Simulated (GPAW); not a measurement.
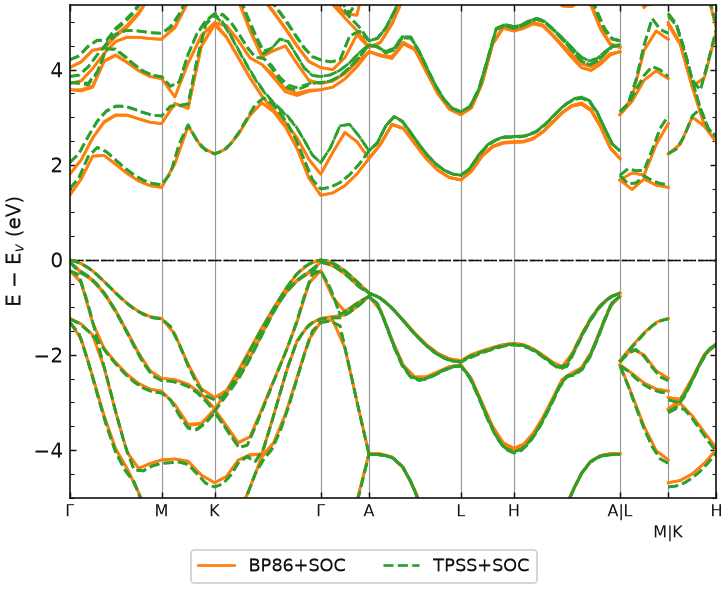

Band structures of wurtzite GaP, space group P6_3mc, 4 atoms in the cell (a = 3.842 Å, c = 6.333 Å (hexagonal axes)), by two methods on the same cell. Each is counted from its own valence-band top.

### How do the methods compare?

BP86+SOC gives a gap of 1.36 eV along the path and TPSS+SOC gives a gap of 1.49 eV along the path.

Settings. BP86+SOC: PAW data sets generated in the run's folder for this functional, spin-orbit coupling, no magnetisation, 6×6×3 k mesh, 600 eV cutoff, Fermi-Dirac smearing of 0.05 eV (GPAW). TPSS+SOC: GPAW PAW data sets (gpaw-data 1.2.1), spin-orbit coupling, no magnetisation, 6×6×3 k mesh, 600 eV cutoff, Fermi-Dirac smearing of 0.05 eV (GPAW 26.7.0).

The cell is at 4 GPa in TPSS+SOC and 5 GPa in BP86+SOC. Spin-orbit coupling was added after a scalar SCF, so levels and gaps hold it while energy, forces, pressure and moments don't. This program's spin-orbit splittings come out too wide for heavy elements. LDA, GGA and most meta-GGA functionals understate gaps. The usual form of GaP is zincblende. The potentials hold the d shell of Ga in the core, which widens gaps. TPSS+SOC: the PAW data sets were made with another functional.

Wall time of the runs with 4 atoms in the input: BP86 band structure, 52 s on one thread of Arm Neoverse V2; TPSS band structure, 2.5 min on one thread of AMD EPYC 7R13 (Zen 3). This isn't a like-for-like benchmark. The hosts were shared with other jobs, which can slow a run.
